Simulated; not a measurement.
Consider CdCO₃.

```
CELL_PARAMETERS angstrom
4.89828 0.00000 0.00000
-2.44914 4.24203 0.00000
0.00000 0.00000 14.60754
ATOMIC_POSITIONS crystal
Cd 0.33333 0.66667 0.16667
Cd 0.00000 0.00000 0.50000
Cd 0.66667 0.33333 0.83333
Cd 0.00000 0.00000 0.00000
Cd 0.66667 0.33333 0.33333
Cd 0.33333 0.66667 0.66667
C 0.66667 0.33333 0.08333
C 0.33333 0.66667 0.41667
C 0.00000 0.00000 0.75000
C 0.00000 0.00000 0.25000
C 0.66667 0.33333 0.58333
C 0.33333 0.66667 0.91667
O 0.92668 0.33333 0.08333
O 0.59335 0.66667 0.41667
O 0.26001 0.00000 0.75000
O 0.66667 0.59335 0.08333
O 0.33333 0.92668 0.41667
O 0.00000 0.26001 0.75000
O 0.40665 0.07332 0.08333
O 0.07332 0.40665 0.41667
O 0.73999 0.73999 0.75000
O 0.73999 0.00000 0.25000
O 0.40665 0.33333 0.58333
O 0.07332 0.66667 0.91667
O 0.00000 0.73999 0.25000
O 0.66667 0.07332 0.58333
O 0.33333 0.40665 0.91667
O 0.26001 0.26001 0.25000
O 0.92668 0.59335 0.58333
O 0.59335 0.92668 0.91667
```

Space group R-3c; changed on purpose from its base cell (volume × 0.88, shape and atoms relaxed); computed pressure about 16 GPa in this cell.

Theory: DFT r2SCAN, scalar-relativistic, plane waves, PAW.

**Predict the valence pseudo-density and electron localisation function between the atoms.**

C–O (1.27 Å): the density is about 2.9 e/Å³ at the midpoint; the ELF peaks at about 0.85 between the atoms (inside overlapping PAW spheres, so only a guide), as expected for a short, strongly polar bond.

**Does the calculation make it a metal, or give it a gap?**

It is gapped, with a Kohn–Sham gap of 4.1 eV at the computed k-points, an upper bound to the gap of this method.

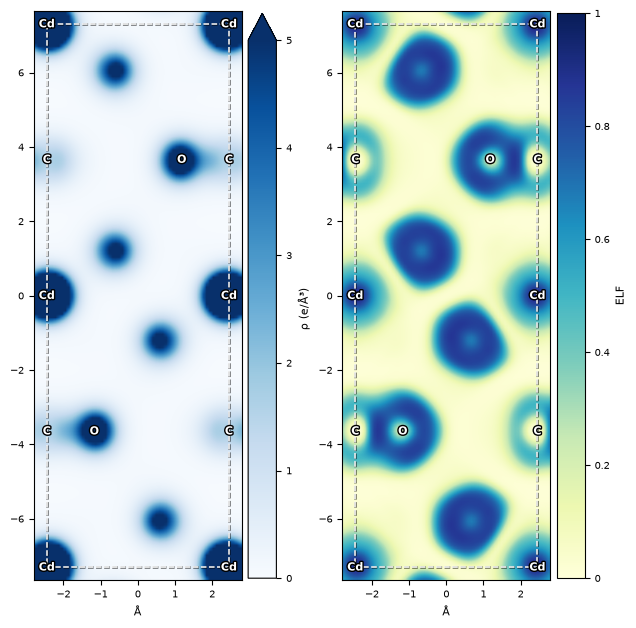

Computed valence pseudo-density and electron localisation function on the (010) plane of the conventional cell, in this order. Atoms just off the plane (O, 0.3 Å away) can leave unmarked features too.

Core electrons are frozen (PAW), and the valence fields are smoothed inside the atomic spheres.

A run of the r2SCAN fixed-volume relaxation behind this (10 atoms in its input) needed 48 s of wall time on 4 threads of AMD EPYC (Zen 3), with a peak memory of 0.97 GiB. The command was `dft run input.yaml --threads 4 --pin off --max-ram 10240MiB --backend cpu --events-out ev --progress --plain --runs-dir out`. The host was shared, so the time is rough. The program was a development build.
